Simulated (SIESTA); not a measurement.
## MnPd: 7 runs along one coordinate

System: MnPd (Pm-3m, 2 atoms in the cell).
Method: Kohn-Sham DFT of a periodic cell, PBEsol, PseudoDojo 0.4 standard, converted to PSML, spin-polarised (SIESTA 5.4.2).

The 7 runs differ only in the geometry, by an even scaling of the cell at fixed fractional positions. The structure derives from a Materials Project entry.

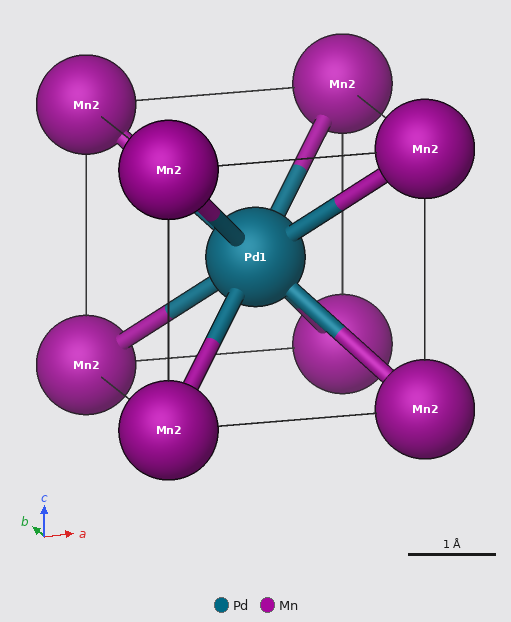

Figure 1. The structure of run 4 (ball-and-stick view of the cell of the calculation, seen slightly off an axis; atoms are numbered from 1 in the order of the input). An atom can appear more than once, as a periodic image.

### Input of run 4
```
SystemName                      MnPd
SystemLabel                     MnPd
NumberOfSpecies                 2
NumberOfAtoms                   2
%block ChemicalSpeciesLabel
  1  46 Pd
  2  25 Mn
%endblock ChemicalSpeciesLabel

LatticeConstant                 1.0 Ang
%block LatticeVectors
     3.1101250800     0.0000000000     0.0000000000
     0.0000000000     3.1101250800     0.0000000000
     0.0000000000     0.0000000000     3.1101250800
%endblock LatticeVectors
AtomicCoordinatesFormat         Fractional
%block AtomicCoordinatesAndAtomicSpecies
     0.5000000000     0.5000000000     0.5000000000  1  Pd
     0.0000000000     0.0000000000     0.0000000000  2  Mn
%endblock AtomicCoordinatesAndAtomicSpecies

%block kgrid.MonkhorstPack
    7   0   0  0.0
    0   7   0  0.0
    0   0   7  0.0
%endblock kgrid.MonkhorstPack
XC.Functional                   GGA
XC.Authors                      PBEsol
PAO.BasisSize                   DZP
PAO.EnergyShift                 0.003 Ry
Mesh.Cutoff                     800 Ry
Spin                            polarized
%block DM.InitSpin
    1   0.000
    2   4.000
%endblock DM.InitSpin
OccupationFunction              FD
ElectronicTemperature           0.05 eV
MaxSCFIterations                200
SCF.MustConverge                false
SCF.Mixer.Method                Pulay
SCF.Mixer.Weight                0.1
SCF.Mixer.History               10
SCF.DM.Tolerance                5.0e-05
SCF.H.Tolerance                 1.0e-03 eV
WriteForces                     true
Charge.Mulliken                 end
%block PAO.Basis
  Pd 5
  n=4 0 2
    2.827 0.000
  n=5 0 2
    8.651 0.000
  n=4 1 2
    3.241 0.000
  n=5 1 1
    8.651
  n=4 2 2
    5.842 0.000
  Mn 5
  n=3 0 2
    2.738 0.000
  n=4 0 2
    7.595 0.000
  n=3 1 2
    3.070 0.000
  n=4 1 1
    7.595
  n=3 2 2
    5.098 0.000
%endblock PAO.Basis
```

Command:
```bash
siesta < MnPd.fdf > MnPd.out 2>&1
```

Run 2 differs from it as follows:
```diff
-     3.1101250800     0.0000000000     0.0000000000
-     0.0000000000     3.1101250800     0.0000000000
-     0.0000000000     0.0000000000     3.1101250800
+     3.0680912100     0.0000000000     0.0000000000
+     0.0000000000     3.0680912100     0.0000000000
+     0.0000000000     0.0000000000     3.0680912100
```

### Results, with one run withheld

```csv
run,volume per atom (Å³),"free energy per atom, from the lowest run given (meV)",pressure (GPa)
1,14.139,6.71,5.29
2,14.440,?,?
3,14.741,0.00,−1.44
4,15.042,5.35,−4.20
5,15.343,15.77,−6.82
6,15.644,30.73,−9.08
7,15.944,49.60,−10.97
```

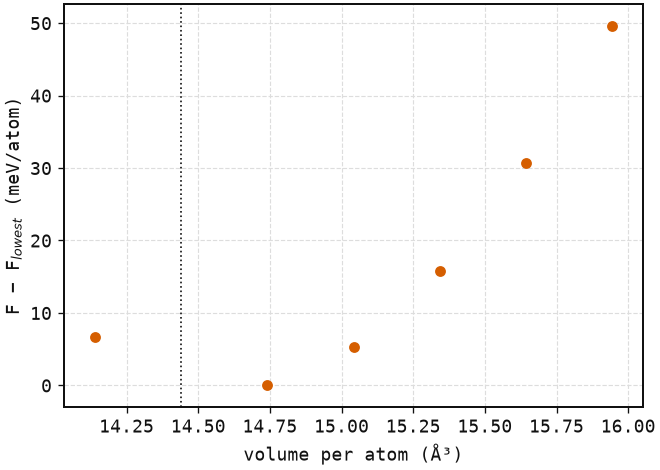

Figure 2. Free energy per atom of the runs given; the dotted line marks run 2.

Estimate the energy of run 2 from the others.

A cubic polynomial in V^(−2/3) (the Birch–Murnaghan form), fitted to the 6 runs given, misses them by at most 0.02 meV per atom. With x = V^(−2/3) − 0.16352 Å⁻², it reads F = 7.7032 − 4298.2 x + 5.5127e+05 x² + 5.3236e+05 x³ (meV per atom). At run 2 it gives 0.22 meV per atom, and the run itself gives 0.16. The slope of the fit gives a pressure −dF/dV of 1.73 GPa there, and the run prints 1.71 GPa. The fit has its minimum at 14.601 Å³ per atom, where V d²F/dV² gives 152 GPa: the bulk modulus at this level, since symmetry fixes the shape and the positions.

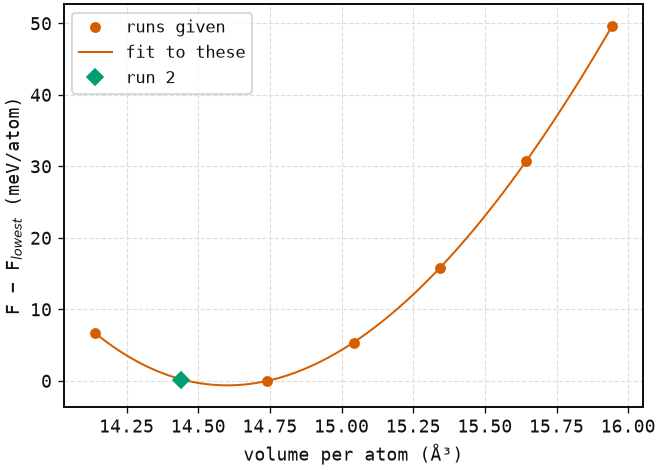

Figure 3. The fit and the withheld run.

### Some lines of the output (run 2)
```
[...]
outcell: Cell volume (Ang**3)        :     28.8805
stepf: Fermi-Dirac step function
siesta: Etot    =     -6618.830253
siesta: FreeEng =     -6618.850481
        iscf     Eharris(eV)        E_KS(eV)     FreeEng(eV)     dDmax    Ef(eV) dHmax(eV)
siesta: E_KS(eV) =            -6629.4852
siesta: E_KS - E_eggbox =     -6629.4852
siesta: Etot    =     -6629.485239
siesta: FreeEng =     -6629.500177
siesta:         Fermi =      -5.496708
siesta: Cell volume =         28.880506 Ang**3
    Orbital volume contribution        =           2.365163 eV
```

Notes: Points of doubt noted for this run: mulliken charges of long orbitals. With a small basis of atomic orbitals these values can differ much from converged plane-wave results.

Timing: 7 timed runs behind this (PBEsol single point; inputs of 2 atoms) took 2.2 to 2.8 min of wall time each (median 2.6 min), on one thread of Intel Xeon Platinum 8375C (Ice Lake). Launch command of the longest: `siesta MnPd.fdf > MnPd.out 2>&1`. The hosts were shared with other jobs.
